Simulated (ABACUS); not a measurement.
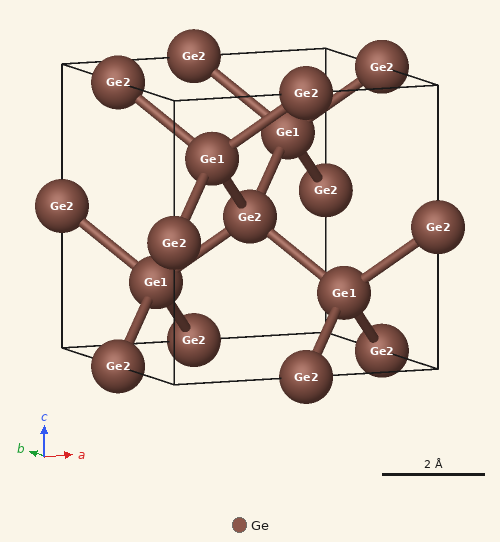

Figure 1. The structure as given in the input (ball-and-stick view of the cell 4 times as large as that of the calculation, set on its symmetry axes, seen slightly off an axis; atoms are numbered from 1 in the order of the input). Near neighbours in the crystal (not all of them lie inside the picture): Ge has 4 Ge at 2.45 Å.

Electronic-structure run of Ge

The run: band-structure run of Ge (Fd-3m, 2 atoms in the cell). Method and program: Kohn-Sham DFT of a periodic cell, rPW86PBE, unnamed-code NC PBE, no spin polarisation (ABACUS 3.10.1).

The structure derives from an entry of the Crystallography Open Database. It belongs to a series of runs on one base structure; here: bands on the converged density.

The input:
```
INPUT_PARAMETERS
suffix              Ge
calculation         nscf
basis_type          pw
pseudo_dir          ./
symmetry            -1
dft_functional      GGA_X_RPW86+GGA_C_PBE
ecutwfc             79.0
pseudo_rcut         10
nspin               1
nbands              24
ks_solver           dav
smearing_method     fd
smearing_sigma      0.00367493
scf_thr             1e-08
scf_nmax            100
mixing_type         broyden
mixing_beta         0.7
init_chg            file
pw_diag_thr         1e-07
out_band            1
kpar                4
```

File STRU:
```
ATOMIC_SPECIES
Ge 72.6300 Ge.upf

LATTICE_CONSTANT
7.5601949712

LATTICE_VECTORS
0.0000000000 0.7071067812 0.7071067812
0.7071067812 0.0000000000 0.7071067812
0.7071067812 0.7071067812 0.0000000000

ATOMIC_POSITIONS
Cartesian

Ge
0.0
2
1.0606601718 1.0606601718 1.0606601718 1 1 1
0.7071067812 0.7071067812 0.7071067812 1 1 1
```

File KPT:
```
K_POINTS
12
Line
0.00000000 0.00000000 0.00000000 10 // G
0.50000000 0.00000000 0.50000000 10 // X
0.50000000 0.25000000 0.75000000 10 // W
0.37500000 0.37500000 0.75000000 10 // K
0.00000000 0.00000000 0.00000000 10 // G
0.50000000 0.50000000 0.50000000 10 // L
0.62500000 0.25000000 0.62500000 10 // U
0.50000000 0.25000000 0.75000000 10 // W
0.50000000 0.50000000 0.50000000 10 // L
0.37500000 0.37500000 0.75000000 1 // K
0.62500000 0.25000000 0.62500000 10 // U
0.50000000 0.00000000 0.50000000 1 // X
```

Launch command:
```bash
OMP_NUM_THREADS=1 mpirun -np 4 abacus > log
```

The program's output:
```
ABACUS v3.10.1

               Atomic-orbital Based Ab-initio Computation at UStc

 ------------------------------------------------------------------------------------

 READING GENERAL INFORMATION
                           global_out_dir = OUT.Ge/
                           global_in_card = INPUT
                               pseudo_dir = ./
                              orbital_dir =
                                    DSIZE = 4
                                    GSIZE = 1

 READING UNITCELL INFORMATION
                                    ntype = 1
                  lattice constant (Bohr) = 7.56019
              lattice constant (Angstrom) = 4.00068

 READING ATOM TYPE 1
                               atom label = Ge
                      L=0, number of zeta = 1
                      L=1, number of zeta = 1
                      L=2, number of zeta = 1
             number of atom for this type = 2

                        TOTAL ATOM NUMBER = 2
CARTESIAN COORDINATES ( UNIT =       7.560194971200 Bohr ).
    atom                   x                   y                   z     mag                  vx                  vy                  vz
tauc_Ge1            1.0606601718        1.0606601718        1.0606601718  0.0000        0.0000000000        0.0000000000        0.0000000000
tauc_Ge2            0.7071067812        0.7071067812        0.7071067812  0.0000        0.0000000000        0.0000000000        0.0000000000

                          Volume (Bohr^3) = 305.551
                             Volume (A^3) = 45.278

 Lattice vectors: (Cartesian coordinate: in unit of a_0)
                   +0           +0.707107           +0.707107
            +0.707107                  +0           +0.707107
            +0.707107           +0.707107                  +0
 Reciprocal vectors: (Cartesian coordinate: in unit of 2 pi/a_0)
            -0.707107           +0.707107           +0.707107
            +0.707107           -0.707107           +0.707107
            +0.707107           +0.707107           -0.707107
 The esolver type has been set to : ksdft_pw

                PAO radial cut off (Bohr) = 10

 Read in pseudopotential file is Ge.upf
                     pseudopotential type = NC
          exchange-correlation functional = PBE
                 nonlocal core correction = 1
                        valence electrons = 14
                                     lmax = 2
                           number of zeta = 3
                     number of projectors = 6
                           L of projector = 0
                           L of projector = 0
                           L of projector = 1
                           L of projector = 1
                           L of projector = 2
                           L of projector = 2
 XC functional updated to : GGA_X_RPW86+GGA_C_PBE
          exchange-correlation functional = GGA_X_RPW86+GGA_C_PBE
     initial pseudo atomic orbital number = 18

 SETUP THE ELECTRONS NUMBER
            electron number of element Ge = 14
      total electron number of element Ge = 28
            AUTOSET number of electrons:  = 28
                           occupied bands = 14
                                   NBANDS = 24
                                   NLOCAL = 18

%%%%%%%%%%%%%%%%%%%%%%%%%%%%%%%%%%%%%%%%%%%%%%%%%%%%%%%%%%%%%%%%%%%%%%%%%%%%%%%%%%%%%%%%%%%%%%%%%%%%%%%%%%
 Warning: the number of valence electrons in pseudopotential > 4 for Ge: [Ar] 3d10 4s2 4p2
 Pseudopotentials with additional electrons can yield (more) accurate outcomes, but may be less efficient.
 If you're confident that your chosen pseudopotential is appropriate, you can safely ignore this warning.
%%%%%%%%%%%%%%%%%%%%%%%%%%%%%%%%%%%%%%%%%%%%%%%%%%%%%%%%%%%%%%%%%%%%%%%%%%%%%%%%%%%%%%%%%%%%%%%%%%%%%%%%%%

 SETUP THE PLANE WAVE BASIS
 energy cutoff for charge/potential (unit:Ry) = 316
            fft grid for charge/potential = [ 45, 45, 45 ]
                        fft grid division = [ 1, 1, 1 ]
        big fft grid for charge/potential = [ 45, 45, 45 ]
                                     nbxx = 91125
                                     nrxx = 91125

 SETUP PLANE WAVES FOR CHARGE/POTENTIAL
                    number of plane waves = 29003
                         number of sticks = 1261

 PARALLEL PW FOR CHARGE/POTENTIAL
     PROC   COLUMNS(POT)             PW
        1           1261          29003
 --------------- sum -------------------
        1           1261          29003
                            number of |g| = 308
                                  max |g| = 457.5
                                  min |g| = 0

----------- Double Check Mixing Parameters Begin ------------
mixing_type: broyden
mixing_beta: 0.7
mixing_gg0: 1
mixing_gg0_min: 0.1
mixing_ndim: 8
----------- Double Check Mixing Parameters End ------------

 SETUP K-POINTS
                                    nspin = 1
                                   nkstot = 102
K-POINTS DIRECT COORDINATES
 KPOINTS    DIRECT_X    DIRECT_Y    DIRECT_Z  WEIGHT
       1  0.00000000  0.00000000  0.00000000  1.0000
       2  0.05000000  0.00000000  0.05000000  1.0000
       3  0.10000000  0.00000000  0.10000000  1.0000
       4  0.15000000  0.00000000  0.15000000  1.0000
       5  0.20000000  0.00000000  0.20000000  1.0000
       6  0.25000000  0.00000000  0.25000000  1.0000
       7  0.30000000  0.00000000  0.30000000  1.0000
       8  0.35000000  0.00000000  0.35000000  1.0000
       9  0.40000000  0.00000000  0.40000000  1.0000
      10  0.45000000  0.00000000  0.45000000  1.0000
      11  0.50000000  0.00000000  0.50000000  1.0000
      12  0.50000000  0.02500000  0.52500000  1.0000
      13  0.50000000  0.05000000  0.55000000  1.0000
      14  0.50000000  0.07500000  0.57500000  1.0000
      15  0.50000000  0.10000000  0.60000000  1.0000
      16  0.50000000  0.12500000  0.62500000  1.0000
      17  0.50000000  0.15000000  0.65000000  1.0000
      18  0.50000000  0.17500000  0.67500000  1.0000
      19  0.50000000  0.20000000  0.70000000  1.0000
      20  0.50000000  0.22500000  0.72500000  1.0000
      21  0.50000000  0.25000000  0.75000000  1.0000
      22  0.48750000  0.26250000  0.75000000  1.0000
      23  0.47500000  0.27500000  0.75000000  1.0000
      24  0.46250000  0.28750000  0.75000000  1.0000
      25  0.45000000  0.30000000  0.75000000  1.0000
      26  0.43750000  0.31250000  0.75000000  1.0000
      27  0.42500000  0.32500000  0.75000000  1.0000
      28  0.41250000  0.33750000  0.75000000  1.0000
      29  0.40000000  0.35000000  0.75000000  1.0000
      30  0.38750000  0.36250000  0.75000000  1.0000
[... 72 further k points ...]

           k-point number in this process = 26
       minimum distributed K point number = 25

[... K-POINTS CARTESIAN COORDINATES: 26 rows ...]

[... K-POINTS DIRECT COORDINATES: 26 rows ...]

 SETUP PLANE WAVES FOR WAVE FUNCTIONS
     energy cutoff for wavefunc (unit:Ry) = 79
              fft grid for wave functions = [ 45, 45, 45 ]
                    number of plane waves = 4477
                         number of sticks = 361

 PARALLEL PW FOR WAVE FUNCTIONS
     PROC   COLUMNS(POT)             PW
        1            361           4477
 --------------- sum -------------------
        1            361           4477

 SETUP NONLOCAL PSEUDOPOTENTIALS IN PLANE WAVE BASIS
 Ge non-local projectors:
 projector 1 L=0
 projector 2 L=0
 projector 3 L=1
 projector 4 L=1
 projector 5 L=2
 projector 6 L=2
      TOTAL NUMBER OF NONLOCAL PROJECTORS = 36

 Init Non-Local PseudoPotential table :
 Init Non-Local-Pseudopotential done.

                                     npwx = 3695

 Make real space PAO into reciprocal space.
       max mesh points in Pseudopotential = 1001
     dq(describe PAO in reciprocal space) = 0.01
                                    max q = 1071

 number of pseudo atomic orbitals for Ge is 3
WARNING: norm of atomic wavefunction # 3 of atomic type Ge is 0.999795, renormalized

 -------------------------------------------
 NONSELF-CONSISTENT
 -------------------------------------------
                                 init_chg = file
 try to read charge from file
 Read in the charge density: OUT.Ge//Ge-CHARGE-DENSITY.restart

 PW ALGORITHM --------------- ION=   1  ELEC=   1--------------------------------

 k(1/102) Iter steps (avg)=10 threshold=1e-07
 k(2/102) Iter steps (avg)=9 threshold=1e-07
 k(3/102) Iter steps (avg)=9 threshold=1e-07
 k(4/102) Iter steps (avg)=9 threshold=1e-07
 k(5/102) Iter steps (avg)=9 threshold=1e-07
 k(6/102) Iter steps (avg)=9 threshold=1e-07
 k(7/102) Iter steps (avg)=10 threshold=1e-07
 k(8/102) Iter steps (avg)=16 threshold=1e-07
 k(9/102) Iter steps (avg)=16 threshold=1e-07
 k(10/102) Iter steps (avg)=10 threshold=1e-07
 k(11/102) Iter steps (avg)=9 threshold=1e-07
 k(12/102) Iter steps (avg)=10 threshold=1e-07
 k(13/102) Iter steps (avg)=10 threshold=1e-07
 k(14/102) Iter steps (avg)=10 threshold=1e-07
 k(15/102) Iter steps (avg)=11 threshold=1e-07
 k(16/102) Iter steps (avg)=16 threshold=1e-07
 k(17/102) Iter steps (avg)=21 threshold=1e-07
 k(18/102) Iter steps (avg)=14 threshold=1e-07
 k(19/102) Iter steps (avg)=14 threshold=1e-07
 k(20/102) Iter steps (avg)=20 threshold=1e-07
 k(21/102) Iter steps (avg)=14 threshold=1e-07
 k(22/102) Iter steps (avg)=12 threshold=1e-07
 k(23/102) Iter steps (avg)=14 threshold=1e-07
 k(24/102) Iter steps (avg)=12 threshold=1e-07
 k(25/102) Iter steps (avg)=11 threshold=1e-07
 k(26/102) Iter steps (avg)=11 threshold=1e-07
[... levels at 26 k points of this process ...]

 Density error is 0.00000000000
                          Error Threshold = 1.00000000000e-07
----------------------------------------------------------
     Energy           Rydberg                 eV
----------------------------------------------------------
 E_KohnSham     -357.9464357420      -4870.1111048820
 E_KS(sigma->0) -357.9461965359      -4870.1078503161
 E_Harris       -357.9464357420      -4870.1111048820
 E_band         -19.9578623001       -271.5406471812
 E_one_elec     -183.5284144796      -2497.0321818277
 E_Hartree      111.0989420267       1511.5786533342
 E_xc           -88.0157266807       -1197.5153964687
 E_Ewald        -197.5007581962      -2687.1356707880
 E_entropy(-TS) -0.0004784122        -0.0065091317
 E_descf        0.0000000000         0.0000000000
 E_exx          0.0000000000         0.0000000000
 E_Fermi        0.7077446545         9.6293600297
----------------------------------------------------------

 charge density convergence is achieved
 final etot is -4870.1111049 eV
 EFERMI = 9.6293600297 eV

 STATE ENERGY(eV) AND OCCUPATIONS    NSPIN == 1
 1/26 kpoint (Cartesian) = 0.0000 0.0000 0.0000 (3695 pws)
       1       -15.2833      0.0196078
       2       -15.2833      0.0196078
       3       -15.2833      0.0196078
       4       -15.2514      0.0196078
       5       -15.2514      0.0196078
       6       -15.0378      0.0196078
       7       -15.0378      0.0196078
       8       -15.0378      0.0196078
       9       -15.0280      0.0196078
      10       -15.0280      0.0196078
      11       -3.19617      0.0196078
      12        9.41932      0.0193184
      13        9.58908      0.0135525
      14        9.58908      0.0135525
      15        9.58908      0.0135525
      16        12.1828    1.29996e-24
      17        12.1828    1.29996e-24
      18        12.1828    1.29996e-24
      19        16.0957    1.33841e-58
      20        19.1847    1.97689e-85
      21        19.1847    1.97689e-85
      22        20.5203        0.00000
      23        20.5203        0.00000
      24        20.5203        0.00000

 2/26 kpoint (Cartesian) = 0.0000 0.070711 0.0000 (3643 pws)
       1       -15.2858      0.0196078
       2       -15.2843      0.0196078
       3       -15.2843      0.0196078
       4       -15.2499      0.0196078
       5       -15.2463      0.0196078
       6       -15.0478      0.0196078
       7       -15.0363      0.0196078
       8       -15.0363      0.0196078
       9       -15.0293      0.0196078
      10       -15.0211      0.0196078
      11       -3.15560      0.0196078
      12        8.54114      0.0196078
      13        9.40220      0.0194014
      14        9.40220      0.0194014
      15        10.4523    1.39485e-09
      16        12.0526    1.75516e-23
      17        12.4207    1.11524e-26
      18        12.4207    1.11524e-26
      19        16.3180    1.56978e-60
      20        18.5321    9.21431e-80
      21        19.2270    8.47693e-86
      22        20.6045        0.00000
      23        20.6045        0.00000
      24        21.0164        0.00000

 3/26 kpoint (Cartesian) = 0.0000 0.14142 0.0000 (3623 pws)
       1       -15.2901      0.0196078
       2       -15.2871      0.0196078
       3       -15.2871      0.0196078
       4       -15.2456      0.0196078
       5       -15.2343      0.0196078
       6       -15.0642      0.0196078
       7       -15.0332      0.0196078
       8       -15.0321      0.0196078
       9       -15.0321      0.0196078
      10       -15.0141      0.0196078
      11       -3.03409      0.0196078
      12        7.58694      0.0196078
      13        8.97761      0.0196078
      14        8.97761      0.0196078
      15        11.3371    2.88062e-17
      16        11.7352    1.00215e-20
      17        12.9973    1.09368e-31
      18        12.9973    1.09368e-31
      19        16.9100    1.13238e-65
      20        17.5487    3.20649e-71
      21        19.3540    6.68832e-87
      22        20.8578        0.00000
      23        20.8578        0.00000
      24        21.6233        0.00000

 4/26 kpoint (Cartesian) = 0.0000 0.21213 0.0000 (3627 pws)
       1       -15.2930      0.0196078
       2       -15.2913      0.0196078
       3       -15.2913      0.0196078
       4       -15.2386      0.0196078
       5       -15.2186      0.0196078
       6       -15.0831      0.0196078
       7       -15.0396      0.0196078
       8       -15.0257      0.0196078
       9       -15.0257      0.0196078
      10       -15.0104      0.0196078
      11       -2.83228      0.0196078
      12        6.64264      0.0196078
      13        8.48768      0.0196078
      14        8.48768      0.0196078
      15        11.3523    2.12541e-17
      16        12.0645    1.38298e-23
      17        13.7373    4.08274e-38
      18        13.7373    4.08274e-38
      19        16.7607    2.23985e-64
      20        17.7438    6.47396e-73
      21        19.5658    9.68165e-89
      22        21.2819        0.00000
      23        21.2819        0.00000
      24        22.1458        0.00000

 5/26 kpoint (Cartesian) = 0.0000 0.28284 0.0000 (3623 pws)
       1       -15.2964      0.0196078
       2       -15.2964      0.0196078
       3       -15.2935      0.0196078
       4       -15.2291      0.0196078
       5       -15.2006      0.0196078
       6       -15.1039      0.0196078
       7       -15.0484      0.0196078
       8       -15.0178      0.0196078
       9       -15.0178      0.0196078
      10       -15.0103      0.0196078
      11       -2.55125      0.0196078
      12        5.71288      0.0196078
      13        8.01249      0.0196078
      14        8.01249      0.0196078
      15        10.9830    3.42451e-14
      16        12.4387    7.78130e-27
      17        14.5567    3.12264e-45
      18        14.5567    3.12264e-45
      19        16.4366    1.46277e-61
      20        18.7266    1.88246e-81
      21        19.8625        0.00000
      22        21.8784        0.00000
      23        21.8784        0.00000
      24        22.7063        0.00000

 6/26 kpoint (Cartesian) = 0.0000 0.35355 0.0000 (3615 pws)
       1       -15.3017      0.0196078
       2       -15.3017      0.0196078
       3       -15.2911      0.0196078
       4       -15.2173      0.0196078
       5       -15.1810      0.0196078
       6       -15.1260      0.0196078
       7       -15.0594      0.0196078
       8       -15.0139      0.0196078
       9       -15.0093      0.0196078
      10       -15.0093      0.0196078
      11       -2.19262      0.0196078
      12        4.80053      0.0196078
      13        7.58575      0.0196078
      14        7.58575      0.0196078
      15        10.6684    1.84981e-11
      16        12.3325    6.49871e-26
      17        15.4169    1.05403e-52
      18        15.4169    1.05403e-52
      19        16.7216    4.89751e-64
      20        19.7883        0.00000
      21        20.2445        0.00000
      22        22.6475        0.00000
      23        22.6475        0.00000
      24        23.3724        0.00000

[... levels at 20 further k points ...]

 --------------------------------------------
 !FINAL_ETOT_IS -4870.111104881957 eV
 --------------------------------------------

 Output bands in file: OUT.Ge/BANDS_1.dat
```

Standard output:
```
OpenMP thread number: 1,Total thread number: 4,Local thread limit: 96
                              ABACUS v3.10.1

               Atomic-orbital Based Ab-initio Computation at UStc

 dft_functional readin is: GGA_X_RPW86+GGA_C_PBE
 dft_functional in pseudopot file is: PBE
 Please make sure this is what you need

%%%%%%%%%%%%%%%%%%%%%%%%%%%%%%%%%%%%%%%%%%%%%%%%%%%%%%%%%%%%%%%%%%%%%%%%%%%%%%%%%%%%%%%%%%%%%%%%%%%%%%%%%
 Warning: the number of valence electrons in pseudopotential > 4 for Ge: [Ar] 3d10 4s2 4p2
 Pseudopotentials with additional electrons can yield (more) accurate outcomes, but may be less efficient.
 If you're confident that your chosen pseudopotential is appropriate, you can safely ignore this warning.
%%%%%%%%%%%%%%%%%%%%%%%%%%%%%%%%%%%%%%%%%%%%%%%%%%%%%%%%%%%%%%%%%%%%%%%%%%%%%%%%%%%%%%%%%%%%%%%%%%%%%%%%%

 UNIFORM GRID DIM        : 45 * 45 * 45
 UNIFORM GRID DIM(BIG)   : 45 * 45 * 45
func,idGGA_X_RPW86 144
func,idGGA_C_PBE 130
 ---------------------------------------------------------
 ---------------------------------------------------------
 SPIN    KPOINTS         PROCESSORS  THREADS
 1       102             4           4
 ---------------------------------------------------------
 Use plane wave basis
 ---------------------------------------------------------
 ELEMENT NATOM       XC
 Ge      2
 ---------------------------------------------------------
 Initial plane wave basis and FFT box
 ---------------------------------------------------------
 -------------------------------------------
 NONSELF-CONSISTENT :
 -------------------------------------------
 START CHARGE      : file
 ITER       ETOT/eV          EDIFF/eV         DRHO     TIME/s
 DA1     -4.87011110e+03   0.00000000e+00   0.0000e+00  14.96
```

Summary:

```tsv
quantity	value
outcome	converged
space group (tolerance 0.01 Å)	Fd-3m (227)
electrons treated	28
Fermi energy of the self-consistent step	9.603 eV
hardware	4 threads of Intel Xeon @ 2.50GHz (Skylake/Cascade Lake), 16 GiB of memory available, shared host
wall time	16 s (CPU time 62 s)
peak memory	0.48 GiB
```
